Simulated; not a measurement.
System: ZrPt.

Input

```
crystal:
  lattice:
    - [3.3011292, 0.0, 0.0]
    - [0.0, 3.3011292, 0.0]
    - [0.0, 0.0, 3.3011292]
  atoms:
    - { symbol: Zr, position: [0.5, 0.5, 0.5] }
    - { symbol: Pt, position: [0.0, 0.0, 0.0] }
basis:
  ecutwfc: 500
kpoints:
  mp_grid: { grid: [12, 12, 12] }
hamiltonian:
  xc: r2scan
scf:
  occupations: { method: gaussian, width: 0.1 }
output:
  forces: true
  stress: true
  eigenvalues: true
  write_density: true
  write_potential: true
  elf: true
  volumetric_format: npy
```

Run with:

```sh
dft run input.yaml --threads 1 --pin off --max-ram 1331MiB --backend cpu --events-out ev --progress --plain --runs-dir out
```

Below, planes, directions and counts refer to the conventional cell (a = 3.30 Å, b = 3.30 Å, c = 3.30 Å, α = 90.00°, β = 90.00°, γ = 90.00°).

Space group Pm-3m; changed on purpose from its base cell (functional r2SCAN, strained and moved within the space group); computed pressure about 7 GPa in this cell.

Method: DFT r2SCAN, scalar-relativistic, plane waves, PAW.

Question: What can the converged valence pseudo-density and electron localisation function tell about the bonding?

Answer: Zr–Pt (2.86 Å): the density is about 0.3 e/Å³ at the midpoint; the ELF is about 0.30 at the midpoint: no localised pair shows between them.

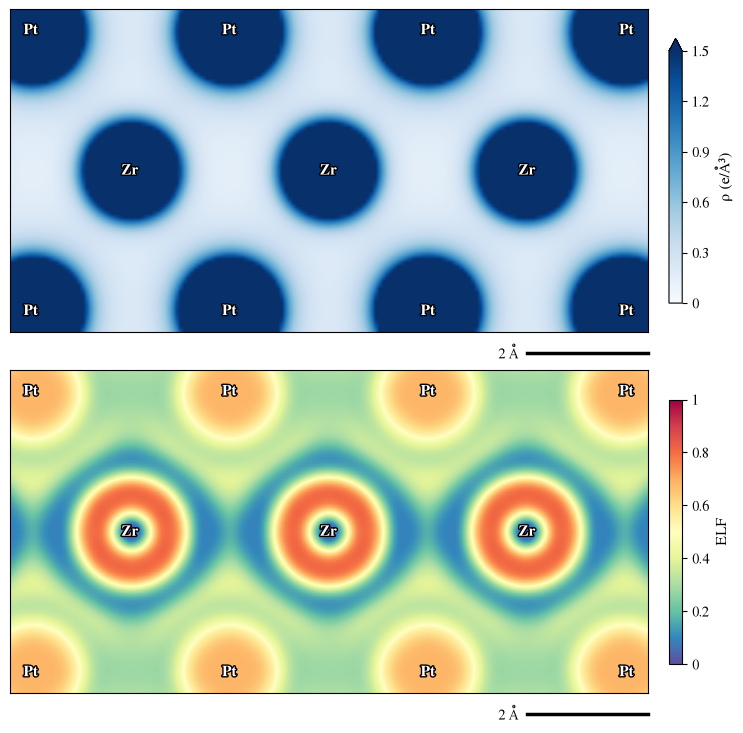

Computed valence pseudo-density and electron localisation function on the (110) plane of the conventional cell, in this order. 

In a PAW calculation such maps are meaningful between the atoms, not at the nuclei.

Cost: the r2SCAN single point behind this (2 atoms in its input) took 19 s on one thread (processor not recorded). The program was a development build.
